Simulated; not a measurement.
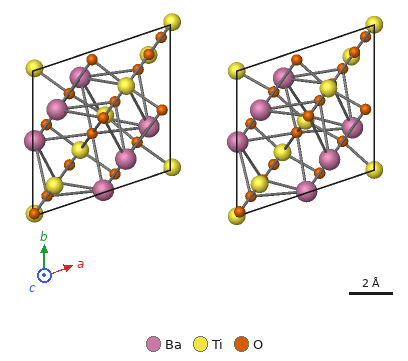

Two geometries of a defect cell of composition Ba6Ti6O17, drawn at one scale. One is the start of a relaxation, the other its converged end. The picture is a ball-and-stick view of the cell of the calculation (origin shifted), seen along the c axis.

Theory: DFT PBE, scalar-relativistic, plane waves, PAW. Settings: plane-wave cutoff 420 eV; k-point mesh 2 × 2 × 2; occupations gaussian; smearing width 0.02 eV; mesh shifted by (0.5, 0.5, 0.5); collinear spin; atoms relaxed in a fixed cell; force threshold 0.03 eV/Å; at most 40 steps.

Question: Which one is relaxed?

Answer: The left one is the relaxed one. Over 9 accepted moves (11 points after the start) the energy falls by 0.670 eV per cell of the calculation. Largest force component: 1.4 eV/Å at the start, 0.024 eV/Å at the end. The line search rejected the trial steps at points 1, 7 of the run, counted from 0. The atom that moves furthest is a Ti atom (0.31 Å along [3 3 −2]). By element the largest moves are Ti 0.31 Å, O 0.16 Å, Ba 0.07 Å. The cell stays as it was. Some distances before and after: O–Ti 2.265 → 1.877 Å, O–Ti 2.269 → 1.946 Å, O–Ti 1.846 → 2.160 Å, O–Ti 2.269 → 1.967 Å. Bond angles that change, for instance: O–Ti–O 90.4° → 102.5°, O–Ti–O 84.7° → 96.7°, O–Ti–O 81.9° → 91.6°. The program noted that the starting moments weren't kept. The run may lie on a higher electronic state than the lowest, so the end point isn't shown to be the ground-state structure.

Limits of the set-up: the k-point mesh may be coarse for a cell with partly filled bands; the periodic images lie only 7.1 Å apart, so the values are limited by the cell's size.

Timing: the PBE relaxation behind this (29 atoms in its input) needed 7.6 min of wall time on 8 threads of Arm Neoverse V1, with a peak memory of 2.4 GiB. Launch command: `dft run input.yaml --threads 8 --pin off --max-ram 16384MiB --backend cpu --events-out ev --progress --plain --runs-dir out`. The host was shared, so the time is rough. The program was a development build.
